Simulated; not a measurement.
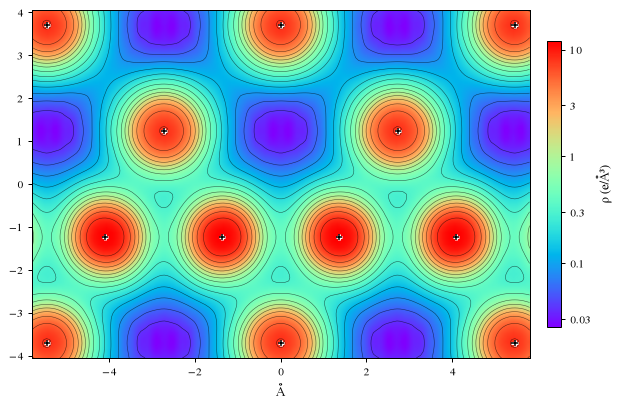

The valence pseudo-density on a plane through atoms (crosses mark nuclei in the plane).

Theory: Kohn-Sham DFT of a periodic cell, PBEsol, built-in PAW.

Candidates:
A. BiPt, a = 4.29 Å, b = 4.29 Å, c = 5.45 Å, α = 90.00°, β = 90.00°, γ = 120.00°. Space group P6₃/mmc; computed pressure about 6 GPa in this cell.
B. TiO, a = 2.89 Å, b = 2.89 Å, c = 5.64 Å, α = 90.00°, β = 90.00°, γ = 120.00°. Space group P6₃/mmc; a structure from a database of computed crystals, not necessarily the ambient phase; computed pressure about −17 GPa in this cell.
C. CuPd, a = 3.03 Å, b = 4.39 Å, c = 4.19 Å, α = 90.00°, β = 90.00°, γ = 90.00°. Space group Cmmm; a structure from a database of computed crystals, not necessarily the ambient phase; computed pressure about −8 GPa in this cell.

### Which system is this?

Candidate A: BiPt on the (110) plane of the conventional cell, which holds Bi and Pt. Pt–Pt (2.73 Å): ρ is about 0.42 e/Å³ halfway. Bi–Pt (2.83 Å): ρ is about 0.36 e/Å³ halfway.

Cost: 3 timed runs behind this (PBEsol single point; inputs of 2 to 4 atoms) needed 2.6 to 5.5 s of wall time each, on 1 to 2 threads of AMD EPYC 7R13 (Zen 3) or Intel Xeon at 2.3 GHz. The hosts were shared with other jobs. The program was a development build.
